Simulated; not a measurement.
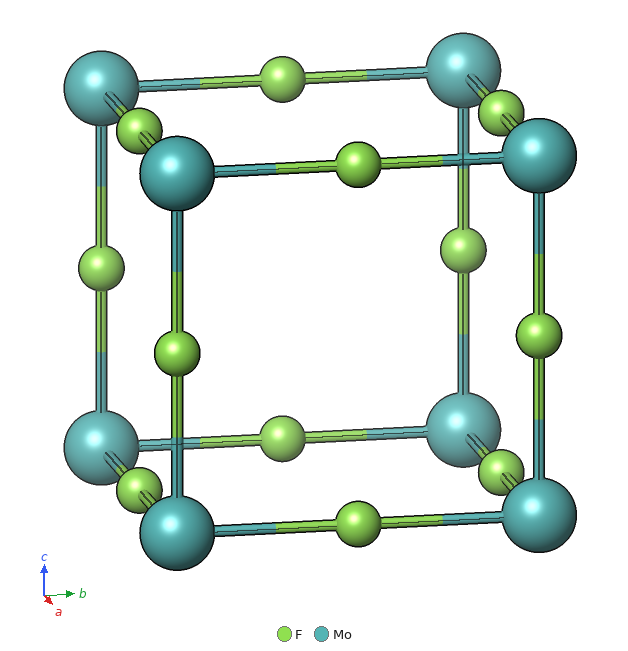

Shown here is a ball-and-stick view of the crystal, taken slightly off an axis. The outline marks the simulation cell.

```
CELL_PARAMETERS angstrom
3.95582 0.00000 0.00000
0.00000 3.95582 0.00000
0.00000 0.00000 3.95582
ATOMIC_POSITIONS crystal
F 0.50000 0.00000 0.00000
F 0.00000 0.50000 0.00000
F 0.00000 0.00000 0.50000
Mo 0.00000 0.00000 0.00000
```

Method: DFT, PAW plane waves, r2SCAN; plane-wave cutoff 500 eV, a 7×7×7 k-point grid, Methfessel-Paxton smearing of 0.15 eV, no spin polarisation.

Q: Give the Bader charge of each element.

A: Mo +2.12 e; F -0.71 e.

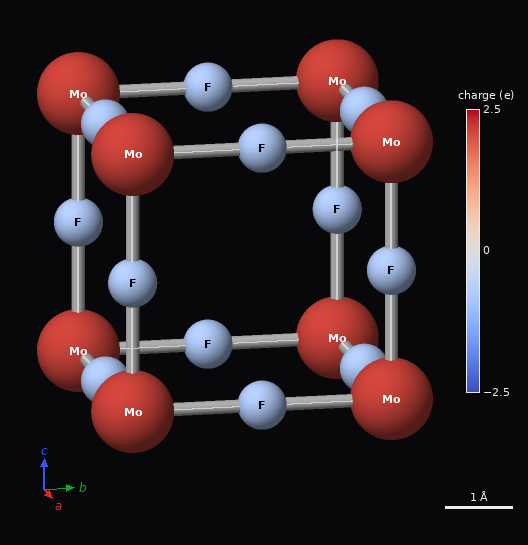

The atoms coloured by those charges.

Where the cell comes from: a structure as deposited in the Crystallography Open Database, scaled to 104.5 % of the listed volume. No relaxation was applied. It went into a calculation with the program.

At this level of theory the cell isn't at rest (compressed, at 7 GPa), so its distances can differ from those at equilibrium, the more so the softer the solid.

Timing: the run behind this (4 atoms in its input) needed 26 s (wall time) on one thread (processor not recorded). The program was a development build.
